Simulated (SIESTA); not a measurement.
System: Ge (space group Cmcm).

How it was computed, with SIESTA 5.4.2: DFT in numerical atomic orbitals with pseudopotentials, no spin polarisation; energies at scaled volumes of the given cell, shape and fractions fixed, counted from the fit's minimum, third-order Birch-Murnaghan fit. All runs: no spin polarisation.

| setting | value |
| --- | --- |
| k mesh | 10×10×6 |
| occupations | Fermi–Dirac |
| smearing width | 0.05 eV |
| potentials | PseudoDojo 0.4 standard, converted to PSML, two zetas on semicore shells |

Describe the result: the energy against volume, with one curve for each functional. The cases: PBEsol; LDA.

The fitted equilibrium volumes, smallest first, are LDA 18.265, PBEsol 18.657 Å³/atom. The fitted bulk moduli, smallest first, are PBEsol 77.1, LDA 78.8 GPa.

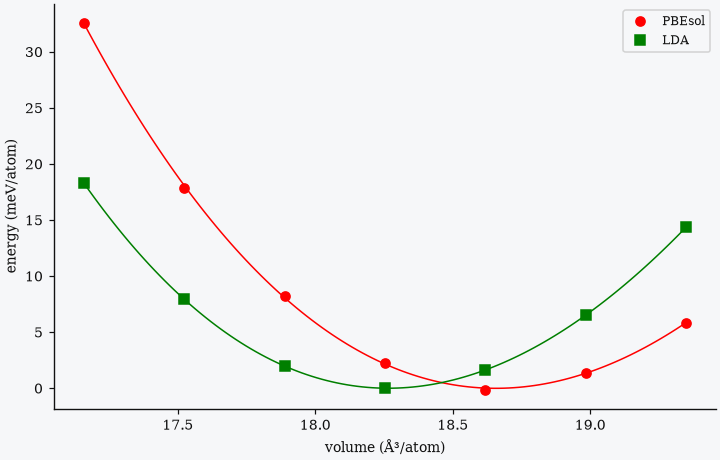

Caveats: mulliken charges mean little with such far-reaching orbitals; the atomic fractions, and in a volume scan the shape, are frozen while scaling, which makes layered, chain and framework solids too stiff.

Cost: 16 timed runs behind this (inputs of 2 atoms) took 70 s to 13 min of wall time each (median 1.8 min), on one thread of Arm Neoverse V1 or Intel Xeon Platinum 8259CL (Skylake/Cascade Lake). The hosts were shared, so the times are rough.
